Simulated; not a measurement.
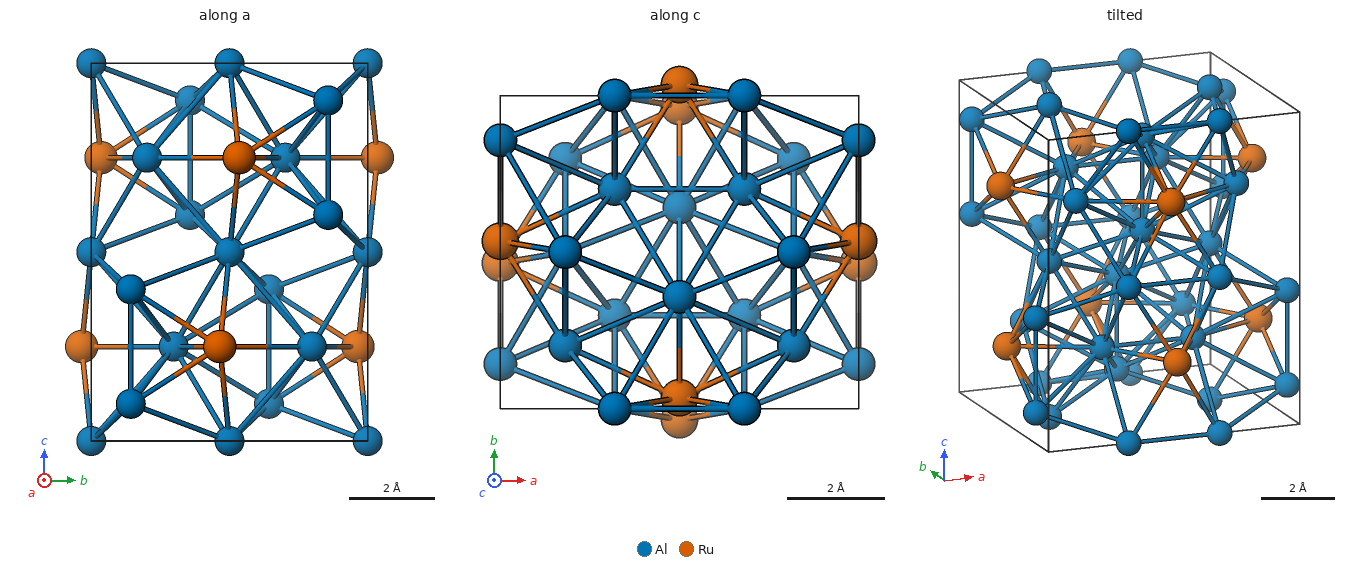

A ball-and-stick rendering, viewed along the a axis, along the c axis and slightly off an axis. Thin lines show the conventional unit cell, with boundary atoms drawn in all their periodic places. Cell: a = 7.460 Å, b = 6.520 Å, c = 8.913 Å, α = 90.00°, β = 90.00°, γ = 90.00°.

Give a description of the structure.

Its composition is Al6Ru. Space group: Cmcm (No. 63). Lattice: base-centred orthorhombic. One cell contains 24 Al, 4 Ru, 28 atoms in all. Numbers of contacts at bonding distance: Al 11 and Ru 10.

It derives from a structure listed in the Materials Project. Earlier steps of the study, as a rule a relaxation of our own, may have changed the cell and positions, so they can lie some per cent off the listed ones. The program was used for an electronic-structure calculation on it.

The r2SCAN single point behind this (14 atoms in its input) took 20 s (wall time) on 4 threads of virtual AMD Turin (Zen 5), with a peak memory of 1.4 GiB. The host was shared with other jobs. The program was a development build.
